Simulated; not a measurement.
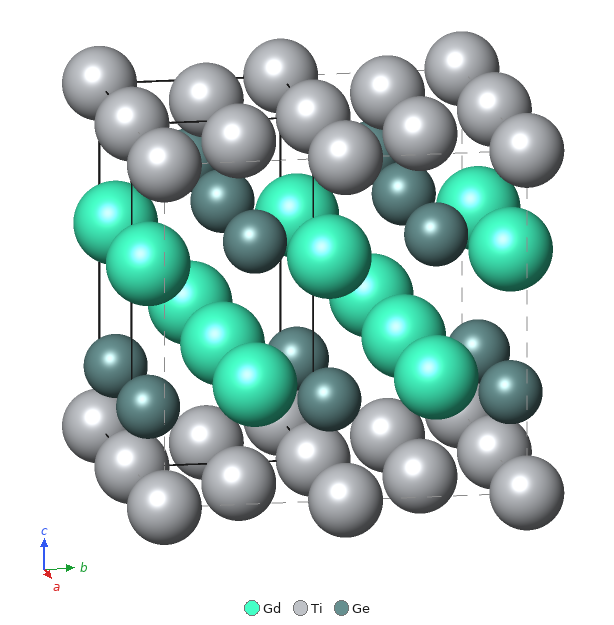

A spheres-only rendering, viewed slightly off an axis. The picture spans 2×2×1 cells, one conventional unit cell being drawn with solid lines.

GdTiGe, space group P4/nmm (No. 129), a = 4.08 Å, b = 4.08 Å, c = 7.79 Å, α = 90.00°, β = 90.00°, γ = 90.00°.

Electronic-structure method: DFT HSE06, scalar-relativistic, plane waves, PAW. Parameters: plane waves to 420 eV, a 6×6×4 k-point grid, Gaussian smearing of 0.05 eV, collinear spins. The state is ferrimagnetic, in a cell of 6 atoms.

Is the electronic structure metallic or gapped?

Answer. No gap: in this calculation bands cross the Fermi level.

Under what pressure is the structure?

Answer. The computed pressure is -0.4 GPa (stretched: it would shrink). The stress isn't hydrostatic: its largest component is 1.3 GPa in size.

The structure comes from a structure as deposited in the Crystallography Open Database. Earlier steps of the study may have refined or changed the cell and positions. It went into a calculation with the program.

Run time: the HSE06 single point behind this (6 atoms in its input) took 5.6 min on 4 threads of Arm Neoverse V1, with a peak memory of 6.3 GiB. Command: `dft run input.yaml --threads 4 --pin off --max-ram 8192MiB --backend cpu --events-out ev --progress --plain --runs-dir out`. The host was shared, so the time is rough. The program was a development build.
